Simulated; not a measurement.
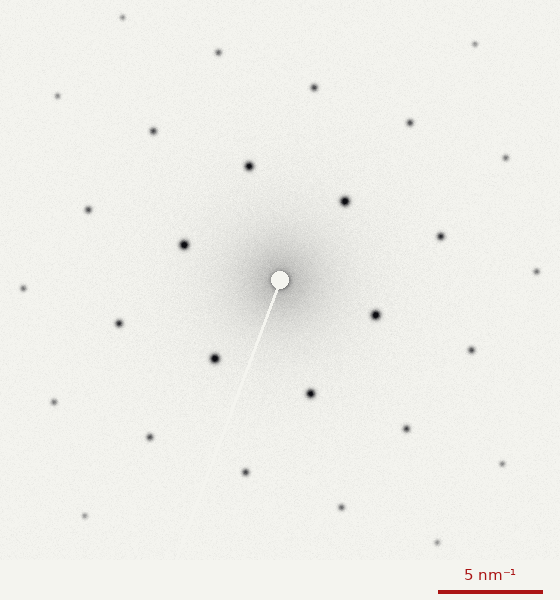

Computed electron diffraction pattern, 100 kV, single scattering only, B = 1 Å².

**Describe the geometry of this pattern.**

The spots form a centred rectangular net with both shortest vectors at d = 2.03 Å, 70.5° apart.

**What is the point symmetry of the pattern, intensities included?**

2mm.

**Which crystal and zone produced it?**

This cannot be fixed from one zone alone; the pattern is [110] of Fe, space group Fm-3m (No. 225), a = 3.52 Å. The net vectors are -1 1 -1 and -1 1 1. Structure: the input geometry of an electronic-structure calculation (not necessarily at equilibrium).

The calculation behind this (2 atoms in its input) took 17 s on 2 threads (processor not recorded). The program was a development build.
